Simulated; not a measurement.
Structure data:

```
CELL_PARAMETERS angstrom
3.90104 0.00000 0.00000
0.00000 6.75603 0.00000
-0.19328 0.00000 6.44122
ATOMIC_POSITIONS crystal
Si 0.50000 0.16667 0.12545
Si 0.50000 0.83333 0.62545
Ge 0.50000 0.16667 0.49955
Ge 0.50000 0.83333 0.99955
Si 0.00000 0.66667 0.12545
Si 0.00000 0.33333 0.62545
Ge 0.00000 0.66667 0.49955
Ge 0.00000 0.33333 0.99955
```

Work out the structure from the coordinates.

Composition: SiGe. The symmetry is that of Cc (No. 9), on a base-centred monoclinic lattice. In the cell are 4 Si, 4 Ge, which makes 4 formula units. The polyhedra are GeSi4 tetrahedra; they share corners. The Si atoms are each bonded to four Ge in a tetrahedral arrangement at 2.37 to 2.41 Å. Each Ge has four Si in a tetrahedral arrangement at 2.37 to 2.41 Å. The bonds build a three-dimensional framework.

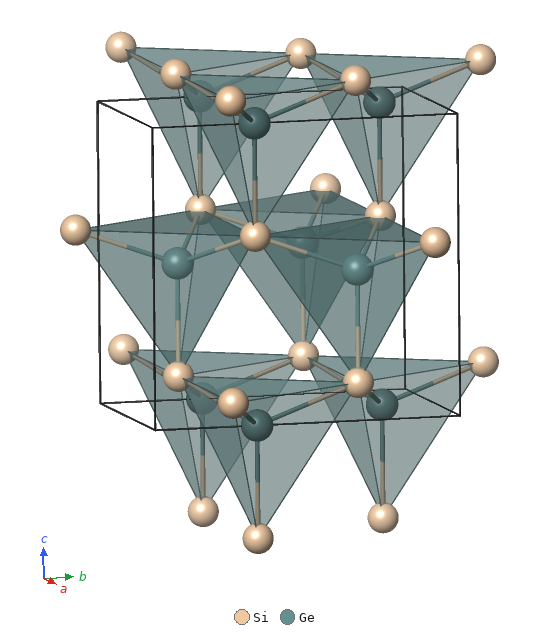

Drawn in the polyhedral manner and seen slightly off an axis. The parallelepiped is the conventional unit cell. Some neighbours outside the box are added.

The structure comes from a structure listed in the Materials Project. The cell was then strained or its atoms displaced on purpose. A calculation with the program used it as input.

The PBEsol single point behind this (4 atoms in its input) took 35 s of wall time on one thread of Intel Xeon Platinum 8259CL (Skylake/Cascade Lake), with a peak memory of 0.67 GiB. Launch command: `dft run input.yaml --threads 1 --pin off --max-ram 2560MiB --backend cpu --events-out ev --progress --plain --runs-dir out`. The host was shared, and the program was a development build.
